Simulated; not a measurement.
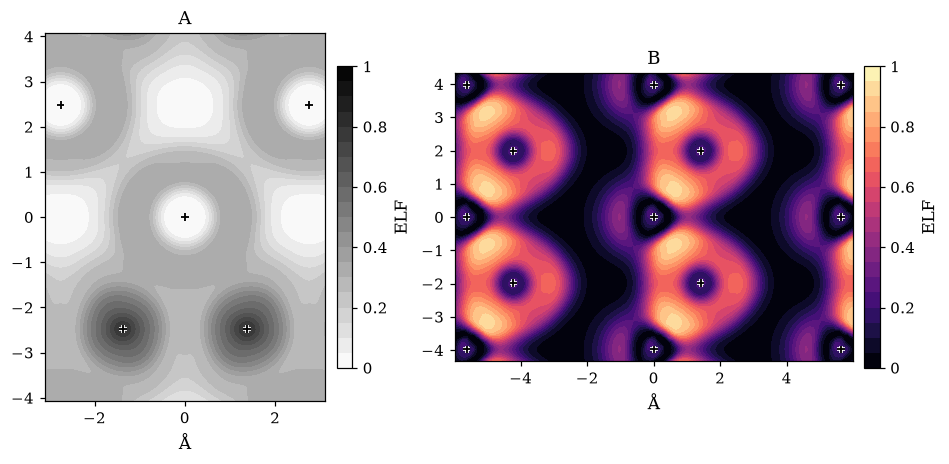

The electron localisation function of 2 systems, each on a plane through atoms (crosses mark nuclei in the plane).

Computed with an electronic-structure code, DFT LDA, scalar-relativistic, plane waves, PAW.

System 1: SnAu, the (110) plane of the conventional cell. Space group P6₃/mmc.

```yaml
crystal:
  lattice:
    - [4.29411, 0.00000, 0.00000]
    - [-2.14706, 3.71881, 0.00000]
    - [0.00000, 0.00000, 5.50604]
  atoms:
    - { symbol: Sn, position: [0.33333, 0.66667, 0.25000] }
    - { symbol: Sn, position: [0.66667, 0.33333, 0.75000] }
    - { symbol: Au, position: [0.00000, 0.00000, 0.00000] }
    - { symbol: Au, position: [0.00000, 0.00000, 0.50000] }
```

System 2: AlAs, the (110) plane of the conventional cell. Space group F-43m; a cell that goes back to a database of computed crystals (as listed there, or changed since), not necessarily the ambient phase.

### Match each panel to its system.

Panel A is system 1, SnAu: the plane holds Sn and Au. Au–Au (2.75 Å): the ELF is about 0.25 at the midpoint: no shared electron pair shows on this line. Panel B is system 2, AlAs: the plane holds Al and As. Al–As (2.44 Å): the ELF peaks at about 0.90 between the atoms; localised, covalent bonding.

Wall time of the runs: LDA single point (2 atoms), 1.9 s on 4 threads; LDA cell relaxation (4 atoms), 76 s on one thread. They ran on Arm Neoverse V1. Launch command of the longer: `dft run input.yaml --threads 1 --pin off --max-ram 2560MiB --backend cpu --events-out ev --progress --plain --runs-dir out`. This isn't a like-for-like benchmark. The hosts were shared with other jobs. The program was a development build.
